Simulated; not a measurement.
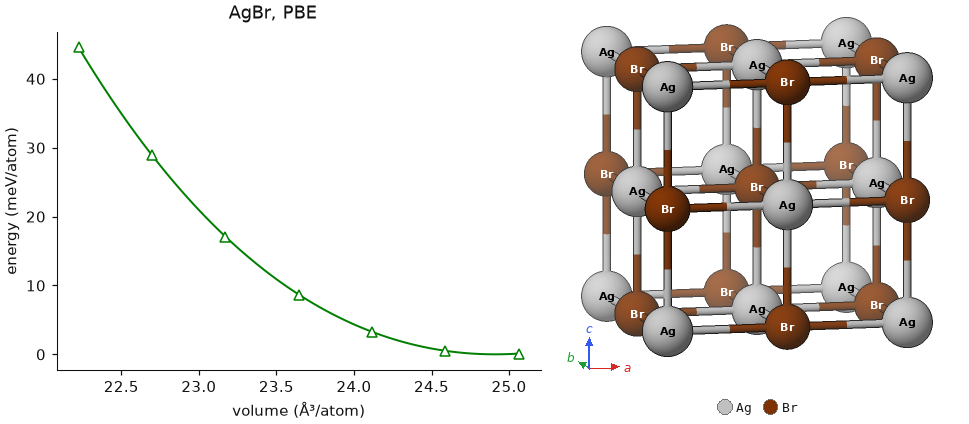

The picture above shows the energy against volume for AgBr, space group Fm-3m (No. 225). The conventional cell is drawn beside the plot.

Cell as given: a = 4.059 Å, b = 4.059 Å, c = 4.059 Å, α = 60.00°, β = 60.00°, γ = 60.00°; 2 atoms.

Calculation: plane-wave DFT, no spin polarisation; energies at scaled volumes of the given cell, shape and fractions fixed, counted from the fit's minimum, third-order Birch-Murnaghan fit. Level: PBE.

- k mesh: 8×8×8
- occupations: Fermi–Dirac
- smearing width: 0.05 eV
- potentials: built-in PAW
- wave cutoff: 420 eV
- density cutoff: 1680 eV

This calculation gives: equilibrium volume 24.91 Å³/atom and bulk modulus 38.7 GPa.

Now Ag is replaced by Li on all its sites, which gives LiBr in the same structure. Predict the effect.

The equilibrium volume falls from 24.91 to 20.92 Å³/atom (−16 %) and the bulk modulus falls from 38.7 to 25.7 GPa (−34 %).

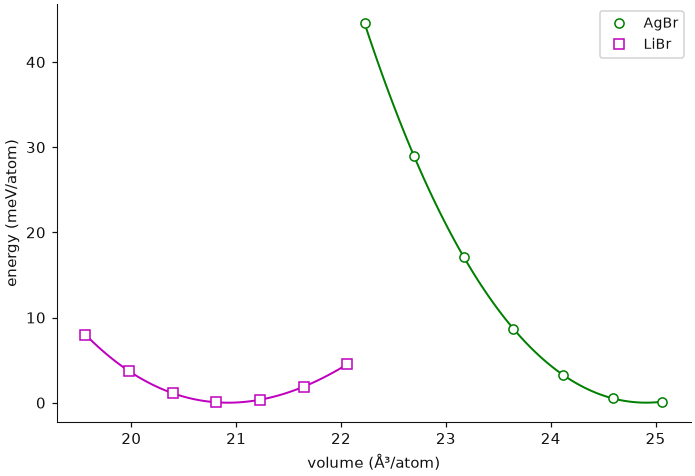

The two results together.

V0 and the bulk modulus come from third-order Birch–Murnaghan fits.

Timing: of two timed runs behind this (PBE equation of state; inputs of 2 atoms), the shorter took 5.6 s of wall time and the longer 13 s, on 1 to 2 threads of AMD EPYC 7B13 (Zen 3) or Intel Xeon at 2.3 GHz. The hosts were shared, so the times are rough. The program was a development build.
